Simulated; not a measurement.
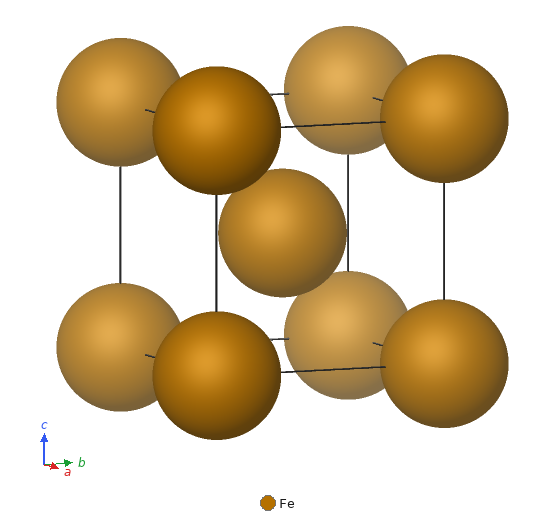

A spheres-only rendering, viewed slightly off an axis. The lines enclose the conventional unit cell; boundary atoms appear with their images.

Edges and angles: a = 2.863 Å, b = 2.863 Å, c = 2.863 Å, α = 90.00°, β = 90.00°, γ = 90.00°.

**What is the number of atoms per cell?**

2 (iron), counting shared atoms by their share.

**Which of the Bravais lattices applies?**

Body-centred cubic.

**Which of the 230 space groups is it?**

Im-3m (No. 229), with Fe on 2a.

**Name the prototype.**

Body-centred cubic (W type).

Source of the structure: a structure listed in the Materials Project. Earlier steps of the study may have refined or changed the cell and positions. It went into a calculation with the program.

At this level of theory the cell isn't at rest (stretched, at -12 GPa), so its distances can differ from those at equilibrium, the more so the softer the solid.

Time and hardware: a run of the PBEsol single point behind this took 0.73 s of wall time on 2 threads (processor not recorded). The program was a development build.
